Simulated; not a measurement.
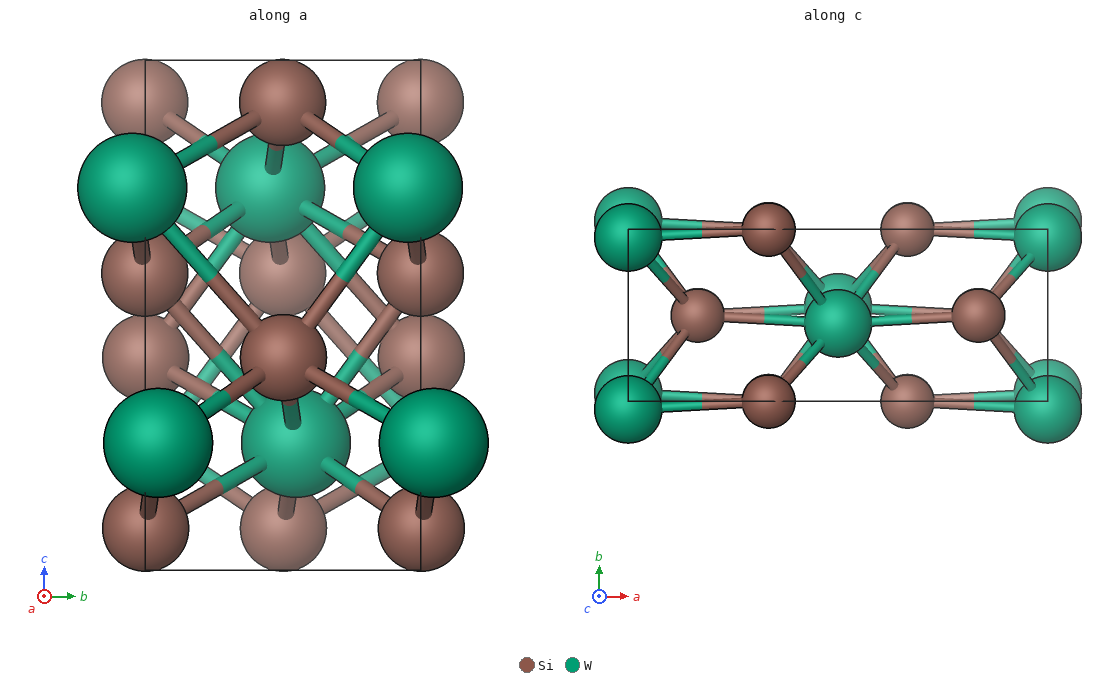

Ball-and-stick model, viewed along the a axis and along the c axis. The conventional unit cell is drawn as a box.

Si2W, space group C2/c (No. 15), a = 8.45 Å, b = 3.20 Å, c = 6.40 Å, α = 90.00°, β = 112.28°, γ = 90.00°.

The numbers come from an electronic-structure code, DFT PBEsol, scalar-relativistic, plane waves, PAW, using E_cut = 420 eV, k-points about 0.13 Å⁻¹ apart, Gaussian smearing of 0.15 eV, no spin polarisation.

**Metal or not?**

No gap: in this calculation bands cross the Fermi level.

**What pressure does the calculation give for this cell?**

The computed pressure is 2.5 GPa (compressed: it would expand). The stress isn't hydrostatic: its largest component is 3.0 GPa in size.

Origin of the cell: a structure as deposited in the Crystallography Open Database. The cell was then strained or its atoms displaced on purpose. A calculation with the program used it as input.

At this level of theory the cell isn't at rest (forces up to 2.1 eV/Å), so its distances can differ from those at equilibrium, the more so the softer the solid.

The PBEsol single point behind this (6 atoms in its input) took 28 s on 2 threads of AMD EPYC 9R45 (Zen 5), with a peak memory of 1.8 GiB. Launch command: `dft run input.yaml --threads 2 --pin off --max-ram 5120MiB --backend cpu --events-out ev --progress --plain --runs-dir out`. The host was shared, so the time is rough. The program was a development build.
